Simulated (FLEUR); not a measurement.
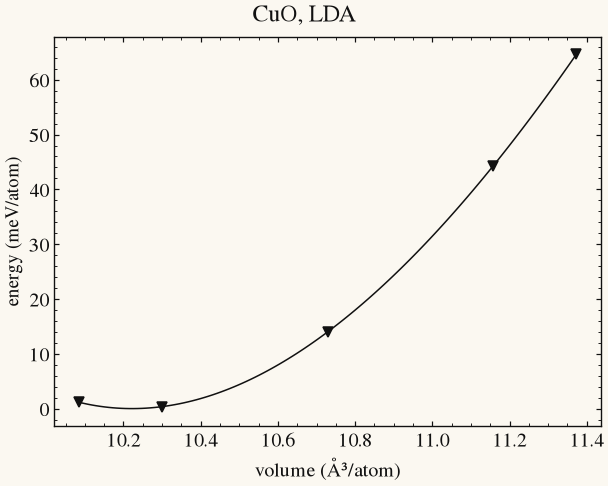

The plot gives the computed energy against volume for CuO, space group C2/c (No. 15).

The given structure:
```cif
data_structure
_symmetry_space_group_name_H-M 'P 1'
_symmetry_Int_Tables_number 1
_cell_length_a 2.8795
_cell_length_b 2.8795
_cell_length_c 5.1764
_cell_angle_alpha 89.807
_cell_angle_beta 89.806
_cell_angle_gamma 89.223
_cell_volume 42.92
loop_
_atom_site_label
_atom_site_type_symbol
_atom_site_fract_x
_atom_site_fract_y
_atom_site_fract_z
_atom_site_occupancy
Cu1 Cu 0.00000 0.50000 0.00000 1
Cu2 Cu 0.50000 0.00000 0.50000 1
O1 O 0.99842 0.00167 0.74989 1
O2 O 0.00158 0.99833 0.25011 1
```

How it was computed, with FLEUR MaX-R8.1 (later development tree): all-electron LAPW DFT, no spin polarisation; energies at scaled volumes of the given cell, shape and fractions fixed, counted from the fit's minimum, third-order Birch-Murnaghan fit. Level: LDA.

- k mesh: 9×9×5
- occupations: Fermi–Dirac
- smearing width: 0.05 eV
- potentials: all electron
- program settings: basis FLAPW, kmax 5.27 1/bohr

What equilibrium volume and bulk modulus follow from the curve?

A third-order Birch–Murnaghan fit gives V0 = 10.22 Å³/atom, B0 = 196 GPa and B′ = 4.7.

Keep in mind: the atomic fractions, and in a volume scan the shape, are frozen while scaling, which makes layered, chain and framework solids too stiff.
